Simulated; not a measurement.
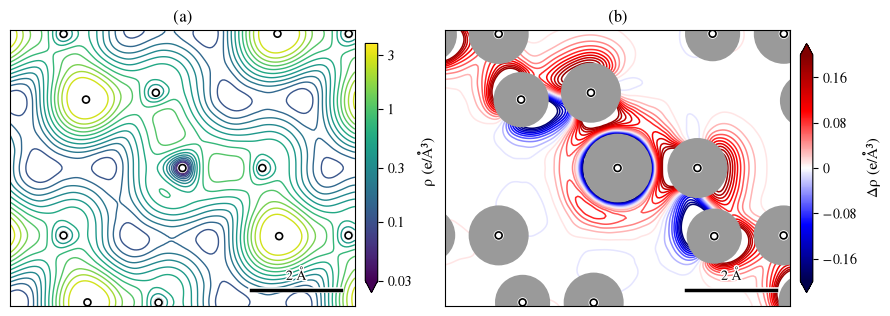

A point defect in BN, in a 54-site supercell (relaxed): (a) valence pseudo-density and (b) its difference from the perfect crystal, on a plane through the defect site (centre) and two of its neighbours; periodic copies of the defect may show near the edges. Circles mark nuclei; grey discs cover the cores in (b).

Host space group F-43m; k mesh 2×2×2, Gaussian smearing of 0.05 eV; spin-polarised. The host cell comes from a database of computed structures, not from a measurement. Periodic copies of the defect are only 7.7 Å apart, so its states may overlap. The defect started at one place with small seeded moments; other sites and spin states weren't tried.

Computed with an electronic-structure code, DFT PBE, scalar-relativistic, plane waves, PAW.

**Which defect is it: P on a nitrogen site, a boron vacancy or interstitial H?**

P on a nitrogen site: the site holds an atom whose density differs from that of its host twins. Counted by group, the number of valence electrons is unchanged (the map also holds any semicore shells that the PAW files keep).

Timing: 3 timed runs behind this (inputs of 54 atoms) took 2.2 s to 2.3 min of wall time each, on 4 threads of Intel Xeon 6975P-C (Granite Rapids). Launch command: `dft run input.yaml --threads 4 --pin off --max-ram 10240MiB --backend cpu --events-out ev --progress --plain --runs-dir out`. The machines were shared with other jobs. The program was a development build.
